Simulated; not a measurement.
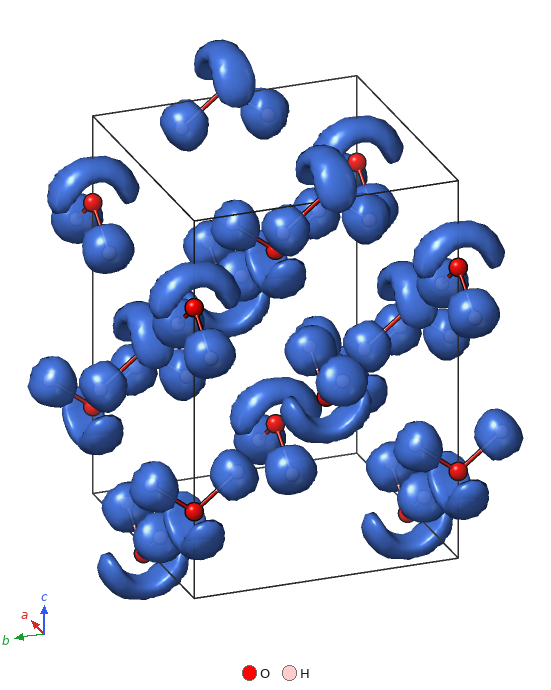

The picture shows: H2O. Isosurface of the electron localisation function at 0.85 (blue), seen at an oblique angle. Only the valence region is drawn (cores and ρ < 0.01 e/Å³ removed). Sticks mark near contacts.

Space group I4₁/amd; computed pressure about 3 GPa in this cell.

The calculation used an electronic-structure code, DFT, PAW plane waves, PBE.

Describe the localisation domains.

Answer. At this value the surface marks out 16 regions around hydrogen nuclei and eight lobes on O, pointing away from the bonds (lone pairs, which may merge into one lobe), counted in one cell of 24 atoms. Regions shared between cells count once. Profiles from the grid: O–H (0.98 Å): the ELF climbs to about 1 towards the hydrogen, as it does in any bond to H: a covalent bond by its length.

Metal or insulator at this level of theory?

Answer. It is gapped, with a Kohn–Sham gap of 5.4 eV at the computed k-points (the band edges may lie off the mesh, which would make the gap smaller).

Cost: the run behind this (12 atoms in its input) took 2.2 min of wall time on one thread of Intel Xeon Platinum 8488C (Sapphire Rapids), with a peak memory of 0.43 GiB. The host was shared with other jobs. The program was a development build.
